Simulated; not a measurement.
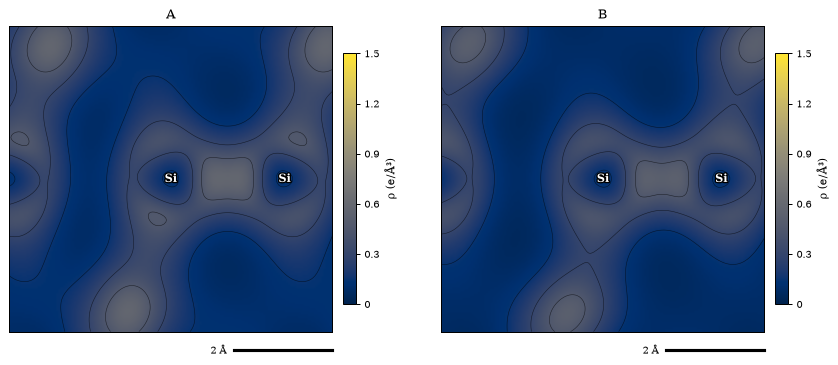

Si. The valence pseudo-density of two cells that differ in size and shape, on the (100) plane of each (indices in the axes of the calculation cell), at one length scale and on one colour scale; one has 17.1 and the other 19.4 Å³ an atom.

All numbers below come from an electronic-structure code, DFT PBEsol, scalar-relativistic, plane waves, PAW.

The density is the valence pseudo-density of a PAW calculation; it isn't the true density close to the nuclei.

The larger cell:

```
Si
1.0
    -3.35842    3.35842    3.44037
     3.35842   -3.35842    3.44037
     3.35842    3.35842   -3.44037
Si
8
Direct
  0.20479 0.20479 0.20479
  0.50000 0.00000 0.29521
  0.29521 0.50000 0.00000
  0.00000 0.29521 0.50000
  0.79521 0.79521 0.79521
  0.50000 0.00000 0.70479
  0.70479 0.50000 0.00000
  0.00000 0.70479 0.50000
```

The smaller cell: a = 5.640 Å, b = 5.640 Å, c = 5.640 Å, α = 106.38°, β = 106.38°, γ = 115.84°.

### Which panel shows the smaller cell, and what does the compression change?

Panel A is the smaller cell, by 12 % in volume. From the larger cell to the smaller, one Si–Si contact goes from 2.40 to 2.31 Å, and the density at its midpoint from 0.52 to 0.58 e/Å³; the pressure goes from −7 to 6 GPa.

PAW datasets: the set soft_1.

Of two timed runs behind this (PBEsol single point; inputs of 8 atoms), the shorter needed 3.1 s of wall time and the longer 4 s, on 4 threads of AMD EPYC 9R45 (Zen 5). Launch command: `dft run input.yaml --threads 4 --pin off --max-ram 8192MiB --backend cpu --events-out ev --progress --plain --runs-dir out`. The hosts were shared, and the program was a development build.
